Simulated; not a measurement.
**A point defect in ZnSe2: densities and their changes**

Supercell: a = 11.04 Å, b = 11.04 Å, c = 11.04 Å, α = 109.47°, β = 109.47°, γ = 109.47°.

Theory: DFT PBE, scalar-relativistic, plane waves, PAW.

Core electrons are frozen (PAW), so the maps are meaningful between the atoms, not at the nuclei.

## 1. The defect

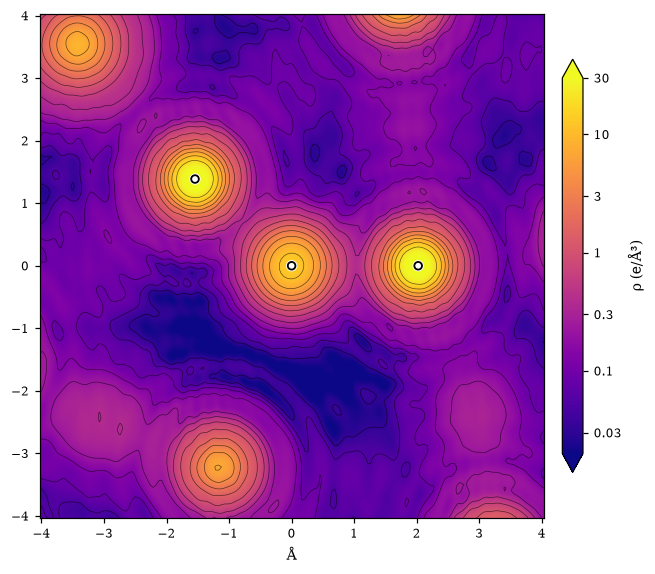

A point defect in ZnSe2, in a 48-site supercell (relaxed): valence pseudo-density, on a plane through the defect site (centre) and two of its neighbours; periodic copies of the defect may show near the edges. Circles mark nuclei.

Host space group Pa-3; k mesh 1×1×1 (Γ alone, too coarse to place levels well against the band edges), Gaussian smearing of 0.05 eV; spin-polarised. The host cell comes from a database of computed structures, not from a measurement. The defect started at one place with small seeded moments; other sites and spin states weren't tried.

Question: Which defect is it: interstitial Li, interstitial H or F on a selenium site?

Answer: F on a selenium site: the site holds an atom whose density differs from that of its host twins. Counted by group (filled d shells left out), the cell holds 1 valence electron more than the perfect one, and no moment. The electron count is odd, yet no moment remains: both spins share partly filled bands (by smearing, or filled at some k-points only), which isn't shown to be the ground state.

## 2. States near the Fermi level

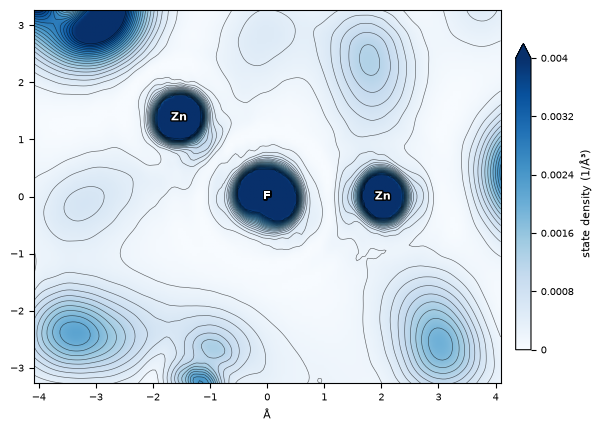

F on a selenium site in ZnSe2 (48-site supercell, relaxed). Density of the Kohn–Sham states between −0.08 and +0.02 eV from the Fermi level, scaled to one electron: a map on a plane through the defect site (centre) and two of its neighbours; periodic copies of the defect may show near the edges.

Question: Is this a localised defect state, and where does it sit?

Answer: The summed density of these states is spread over much of the cell: under 10 % lies on the three atoms within 2.4 Å of the site, out of 48.
Shares are sums over atomic cells sized by the Bader volumes.
Projected on a minimal set of atomic orbitals, a measure other than the cells, its character is Se 4p (95 %).
The window holds 4 spin-orbitals, partly filled.
The perfect supercell's gap on this k mesh is 1.1 eV (semilocal functionals narrow gaps, and a coarse mesh can miss the band edges).
The defect cell has no gap at its Fermi level, and these states belong to a host band.

## 3. Changing the charge

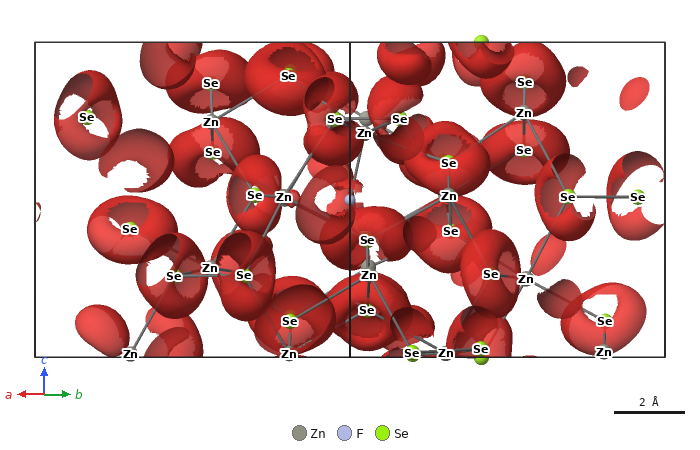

F on a selenium site in ZnSe2 (48-site supercell, charge +1 at the neutral defect's positions). Change of density from the neutral defect, for each electron removed, positive where density is lost: red surfaces at +0.002, none at −0.002 1/Å³, in the supercell (defect at the centre) seen along [110] (the regions close to the nuclei are left out). Cores are masked to 0.8 Å (Zn), 0.6 Å (F) and 0.8 Å (Se).

Host space group Pa-3; k mesh 1×1×1 (Γ alone, too coarse to place levels well against the band edges), Gaussian smearing of 0.05 eV; spin-polarised; the charge is compensated by a uniform background, with no correction for the cell's size. The F atom has relaxed 0.8 Å away from where it was put; distances are from its end position. The host cell comes from a database of computed structures, not from a measurement. The defect started at one place with small seeded moments; other sites and spin states weren't tried.

Question: Where does the charge come from or go?

Answer: The map is the change of the whole density, so it holds the host's screening as well as the carrier: under 10 % of it stands above the even share that like atoms far from the site hold, and under 10 % lies on the three atoms within 2.4 Å of the site, out of 48.
- Shares are sums over atomic cells sized by the Bader volumes.
- Neither charge state keeps a moment in this calculation; in the one with an odd electron count both spins share partly filled bands, which isn't shown to be the ground state.
- The charged cell has no gap at its Fermi level and the moment changes by less than the charge: the charge is exchanged largely with partly filled bands or levels, so in this small cell it isn't a clean charge state of the defect, whatever the isolated defect does.
- The neutral cell has no gap at its Fermi level: its highest electrons sit in a partly filled band, so moments needn't be whole; PBE's narrow gaps, its spreading of carriers and the small cell can add to this.

Run times: 2.4 min (neutral defect), 12 s (perfect supercell), 42 s (state densities) and 2.4 min (charged defect), on 8 threads of Arm Neoverse N1 (shared host).
